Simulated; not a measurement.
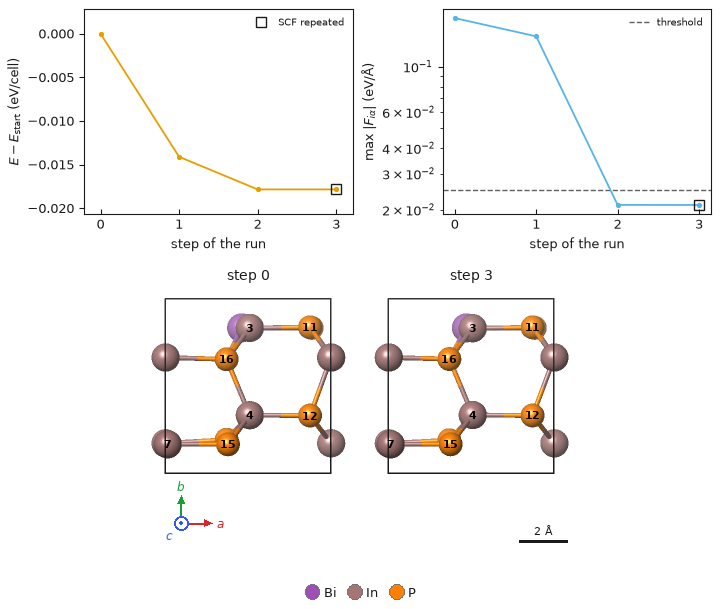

First and last geometry of a relaxation of a defect cell of composition In7BiP8 (cell charge +2) (coarse preliminary run), with the history of the run. A ball-and-stick model of the cell of the calculation, seen along the c axis.

Case: Bi on a In site (b), charge +2, atoms relaxed at the host's cell.

These are results of DFT PBE, scalar-relativistic, plane waves, PAW, not measurements. Settings: plane-wave cutoff 420 eV; k-point mesh 1 × 1 × 1; occupations gaussian; smearing width 0.01 eV; no spin polarisation; atoms relaxed in a fixed cell; force threshold 0.025 eV/Å; at most 45 steps.

### Read the history and describe the run.

It converged. After 2 accepted moves (3 points after the start) the energy has fallen by 17.8 meV per cell of the calculation. The largest force component goes from 0.17 to 0.021 eV/Å. 1 step only repeated the SCF at the same geometry. The largest move is that of the Bi atom, 0.074 Å along +a. By element the largest moves are Bi 0.074 Å, P 0.024 Å, In 0.014 Å. The cell doesn't change. Among the contacts that change: Bi–P 2.920 → 2.853 Å, In–P 2.550 → 2.528 Å, In–P 2.595 → 2.611 Å, In–P 2.516 → 2.501 Å. Bond angles that change, for instance: Bi–P–In 100.1° → 102.3°. The run took 8.2 s on 4 threads of Arm Neoverse V2, with other jobs on the host, peak memory 0.54 GiB.

Limits of the set-up: the k-point mesh may be coarse for a cell with partly filled bands; the periodic images lie only 6.9 Å apart, so the values are limited by the cell's size; the cell is charged, on a uniform background, and energies carry no finite-size correction.
